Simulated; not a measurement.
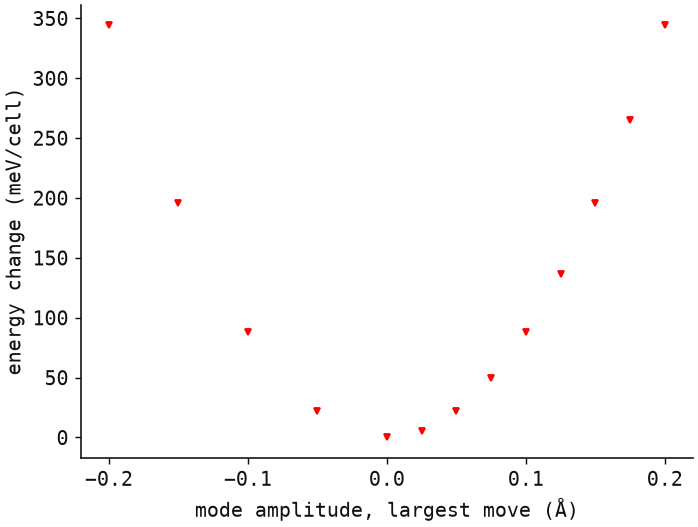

The plot gives the computed energy change against mode amplitude for TiAl₃, space group Pm-3m (No. 221).

The given structure:
```
CELL_PARAMETERS angstrom
3.95567 0.00000 0.00000
0.00000 3.95567 0.00000
0.00000 0.00000 7.91134
ATOMIC_POSITIONS crystal
Ti 0.00000 0.00000 0.00000
Ti 0.00000 0.00000 0.50000
Al 0.50000 0.50000 0.00000
Al 0.50000 0.50000 0.50000
Al 0.50000 0.00000 0.25000
Al 0.50000 0.00000 0.75000
Al 0.00000 0.50000 0.25000
Al 0.00000 0.50000 0.75000
```

Displacement pattern for amplitude 1 (x, y, z for each atom, in the order of the cell):
```
atom      x      y     z
 Ti1   0.71   0.71  0.00
 Ti2  -0.71  -0.71  0.00
 Al3   0.61   0.61  0.00
 Al4  -0.61  -0.61  0.00
 Al5   0.00   0.00  0.00
 Al6   0.00   0.00  0.00
 Al7   0.00   0.00  0.00
 Al8   0.00   0.00  0.00
```

Method: a normal mode of the cell frozen into a crystal at growing amplitude, by plane-wave density functional theory with PAW datasets, free energies less that of the undisturbed cell, pressure positive in compression; scalar-relativistic. Level: r2SCAN, no spin polarisation.

- wave cutoff: 500 eV
- k mesh: 12×12×6
- occupations: Gaussian
- smearing width: 0.15 eV
- k shift: (0, 0, 0) (mesh steps)
- start: relaxed

The points at mode amplitude −0.15, −0.05, 0.1 and 0.2 follow from computed ones by symmetry.

From this curve and the settings, what does the calculation give for the force along the mode and pressure at the same points?

The force along the mode falls from 3.35 eV/Å at mode amplitude −0.200 Å to −3.35 eV/Å at 0.200 Å, and changes sign near 0.000 Å. The pressure goes from 1.291 GPa at mode amplitude −0.200 Å to 1.291 GPa at 0.200 Å, not monotonically, with a low of 0.039 GPa at 0.000 Å.

| mode amplitude, largest move (Å) | force along the mode (eV/Å) | pressure (GPa) |
| --- | --- | --- |
| −0.200 | 3.35 | 1.291 |
| −0.150 | 2.57 | 0.746 |
| −0.100 | 1.75 | 0.354 |
| −0.050 | 0.88 | 0.118 |
| 0.000 | 0.00 | 0.039 |
| 0.025 | −0.44 | 0.059 |
| 0.050 | −0.88 | 0.118 |
| 0.075 | −1.32 | 0.217 |
| 0.100 | −1.75 | 0.354 |
| 0.125 | −2.16 | 0.531 |
| 0.150 | −2.57 | 0.746 |
| 0.175 | −2.97 | 1.000 |
| 0.200 | −3.35 | 1.291 |

Run times: 9 of the runs behind this (r2SCAN single point; inputs of 8 atoms) took 18 to 46 s of wall time each (median 32 s), on 2 threads of Intel Xeon Platinum 8488C (Sapphire Rapids). Launch command: `dft run input.yaml --threads 2 --pin off --max-ram 5120MiB --backend cpu --events-out ev --progress --plain --runs-dir out`. The hosts were shared, so the times are rough. The program was a development build.
